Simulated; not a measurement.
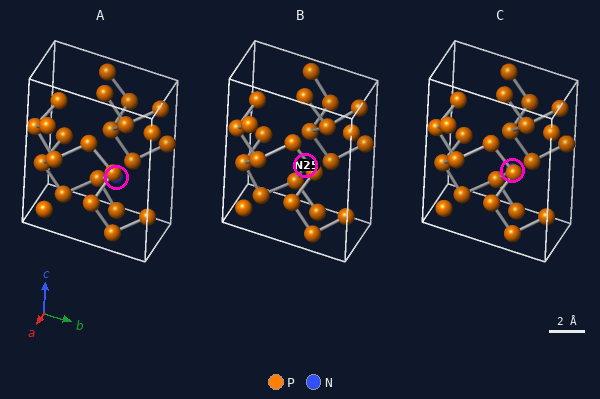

3 geometries from a converged minimum-energy path of a defect cell of composition P₂₄N (25 atoms in the cell), shuffled. The picture is a ball-and-stick view of the simulation cell (origin moved), seen slightly off an axis. The moving atom is ringed, with any periodic copies. Bonds to atoms that aren't drawn are left out.

Computed with DFT PBE+D3(BJ), scalar-relativistic, plane waves, PAW. Set-up: plane-wave cutoff 420 eV; k-point mesh 4 × 4 × 4; Gaussian smearing 0.1 eV; 5 movable images; climbing image.

### Which frame is the top of the path?

C. In order along the path, whose images run from 0 to 6: B (image 0, 0.000 eV), C (image 3, +0.068 eV), A (image 6, 0.000 eV). The N atom travels furthest, 0.95 Å from end to end, along [2 3 −1], on a path that bends up to 0.11 Å away from the straight line. At the highest image its nearest neighbour (P) is 1.61 Å away, against 1.60 Å at the start, and the surrounding atoms stand up to 0.04 Å off the mean of their end positions.

Limits of the set-up: the cell has an odd number of electrons but was run without spin polarisation; the periodic images lie only 8.3 Å apart, so the values are limited by the cell's size.

The PBE+D3(BJ) path search behind this (25 atoms in its input) took 16 min (wall time) on 4 threads of virtual AMD Turin (Zen 5), with a peak memory of 5 GiB. Launch command: `dft run input.yaml --threads 4 --pin off --max-ram 10240MiB --backend cpu --events-out ev --progress --plain --runs-dir out`. The host was shared, and the program was a development build.
